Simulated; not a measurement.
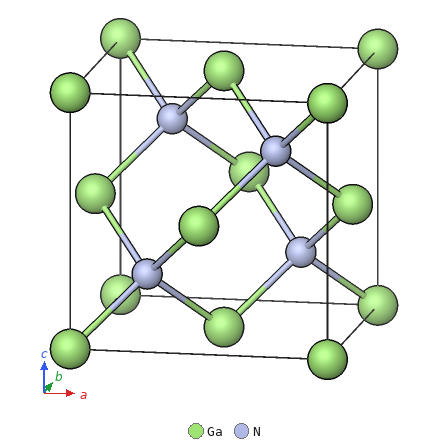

System: GaN, space group F-43m (No. 216). The picture shows the conventional cell.

Starting cell:
```
Ga N
1.0
     0.00000    2.27423    2.27423
     2.27423    0.00000    2.27423
     2.27423    2.27423    0.00000
Ga N
1 1
Direct
  0.00000 0.00000 0.00000
  0.75000 0.75000 0.75000
```

Input of one of the runs behind the figure:
```
crystal:
  lattice:
    - [0.0, 2.2512529619, 2.2512529619]
    - [2.2512529619, 0.0, 2.2512529619]
    - [2.2512529619, 2.2512529619, 0.0]
  atoms:
    - { symbol: Ga, position: [0.0, 0.0, 0.0] }
    - { symbol: "N", position: [0.75, 0.75, 0.75] }
basis:
  ecutwfc: 420
kpoints:
  mp_grid: { grid: [10, 10, 10] }
hamiltonian:
  xc: pbe
scf:
  occupations: { method: gaussian, width: 0.02 }
output:
  forces: true
  stress: true
  eigenvalues: true
```

Launched with:
```bash
dft run input.yaml --threads 1 --pin off --max-ram 2560MiB --backend cpu --events-out ev --progress --plain --runs-dir out
```

Computed with an electronic-structure code: third-order Birch-Murnaghan fit to density functional energies at scaled volumes of the given relaxed cell, shape and atoms relaxed at each volume (as far as symmetry leaves them free); energies count from the fitted minimum; plane waves with PAW datasets, Γ-centred k mesh. Level: PBE, no spin polarisation.

```csv
setting,value
wave cutoff,420 eV
k mesh,10×10×10
occupations,Gaussian
smearing width,0.02 eV
```

Describe the result: the energy above the minimum and pressure against volume. The volume takes the values 10.351, 10.704, 11.057, 11.410, 11.763, 12.115, 12.468, 12.939 Å³/atom.

A third-order Birch–Murnaghan fit gives V0 = 11.76 Å³/atom, B0 = 172 GPa and B′ = 4.4. The energy above the minimum is 114.4 meV/atom at volume 10.351 Å³/atom and 53.0 meV/atom at 12.939 Å³/atom; the lowest computed point is at volume 11.763 Å³/atom (0.0 meV/atom). The pressure falls from 29.13 GPa at volume 10.351 Å³/atom to −13.24 GPa at 12.939 Å³/atom, and changes sign near 11.76 Å³/atom.

```
volume (Å³/atom)  energy above the minimum (meV/atom)  pressure (GPa)
          10.351                                114.4           29.13
          10.704                                 60.7           19.98
          11.057                                 25.4           12.21
          11.410                                  6.0            5.61
          11.763                                  0.0            0.01
          12.115                                  5.4           -4.76
          12.468                                 20.4           -8.80
          12.939                                 53.0          -13.24
```

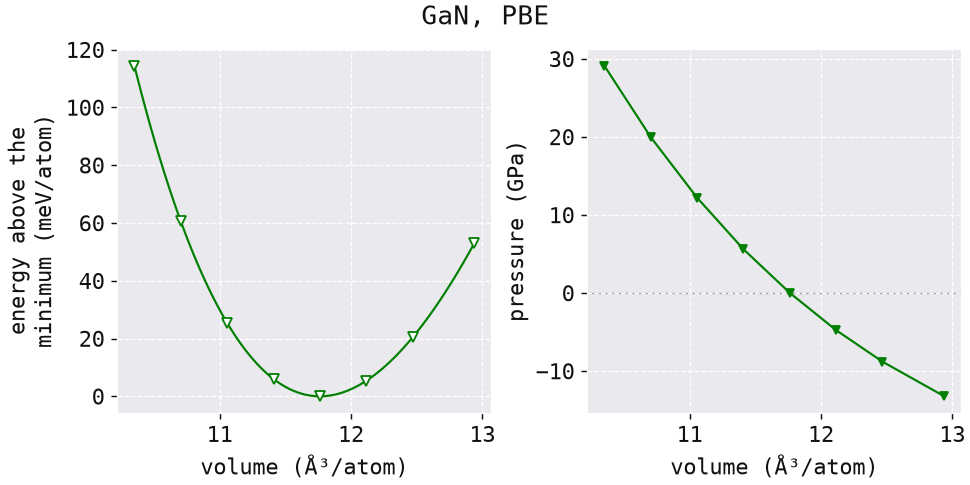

Wall times with 2 atoms in the input, where recorded: PBE single point (7 runs), 1.5 to 2.1 s each; PBE cell relaxation, 12 s. They ran on one thread of Intel Xeon Platinum 8259CL (Skylake/Cascade Lake). Each time covers all that its run computed. The hosts were shared, and the program was a development build.
